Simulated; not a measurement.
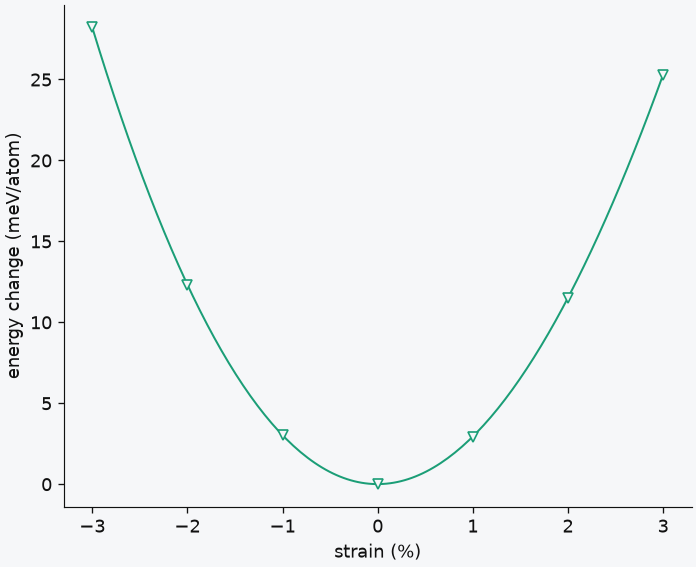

The figure shows the energy change against strain for Al₂Ru, space group I4/mmm (No. 139).

Starting cell:
```yaml
crystal:
  lattice:
    - [3.12182, 0.00000, 0.00000]
    - [0.00000, 3.12182, 0.00000]
    - [0.00000, 0.00000, 8.44498]
  atoms:
    - { symbol: Al, position: [0.50000, 0.50000, 0.15909] }
    - { symbol: Al, position: [0.00000, 0.00000, 0.34091] }
    - { symbol: Al, position: [0.00000, 0.00000, 0.65909] }
    - { symbol: Al, position: [0.50000, 0.50000, 0.84091] }
    - { symbol: Ru, position: [0.00000, 0.00000, 0.00000] }
    - { symbol: Ru, position: [0.50000, 0.50000, 0.50000] }
```

Method: energy, stress and cell of a relaxed crystal along a series of strains, atoms and what the cell freedom names relaxed within the symmetry; stress is positive in compression; plane waves with PAW datasets, Γ-centred k mesh; energies extrapolated to zero smearing. Level: r2SCAN, no spin polarisation.

- wave cutoff: 500 eV
- k mesh: 12×12×4
- occupations: Gaussian
- smearing width: 0.1 eV
- strain kind: biaxial in the ab plane
- cell freedom: length and tilt of c free

From this curve and the settings, what does the calculation give for the volume change, c/a and stress xx at the same points?

The volume change rises from −3.35 % at strain −3 % to 3.85 % at 3 %. The c/a falls from 2.8646 at strain −3 % to 2.5708 at 3 %. The stress xx falls from 11.31 GPa at strain −3 % to −9.31 GPa at 3 %, and changes sign near 0 %.

```json
{"strain (%)": "-3", "volume change (%)": "-3.35", "c/a": "2.8646", "stress xx (GPa)": "11.31"}
{"strain (%)": "-2", "volume change (%)": "-2.30", "c/a": "2.8081", "stress xx (GPa)": "7.35"}
{"strain (%)": "-1", "volume change (%)": "-1.18", "c/a": "2.7550", "stress xx (GPa)": "3.58"}
{"strain (%)": "0", "volume change (%)": "0.00", "c/a": "2.7051", "stress xx (GPa)": "0.00"}
{"strain (%)": "1", "volume change (%)": "1.24", "c/a": "2.6581", "stress xx (GPa)": "-3.36"}
{"strain (%)": "2", "volume change (%)": "2.53", "c/a": "2.6135", "stress xx (GPa)": "-6.48"}
{"strain (%)": "3", "volume change (%)": "3.85", "c/a": "2.5708", "stress xx (GPa)": "-9.31"}
```

Keep in mind: a crossing between the sampled k points may be missed; the gap is small or closes, and spin-orbit coupling could change it.

Wall-clock times with 6 atoms in the input: r2SCAN single point, 28 s on one thread of Intel Xeon Platinum 8375C (Ice Lake); r2SCAN cell relaxation (6 runs), 2.6 to 3.3 min each on one thread of Intel Xeon at 2.5 GHz (Skylake/Cascade Lake). Launch command: `dft run input.yaml --threads 1 --pin off --max-ram 2560MiB --backend cpu --events-out ev --progress --plain --runs-dir out`. The times give a sense of scale, and aren't a controlled comparison. The hosts were shared with other jobs. The program was a development build.
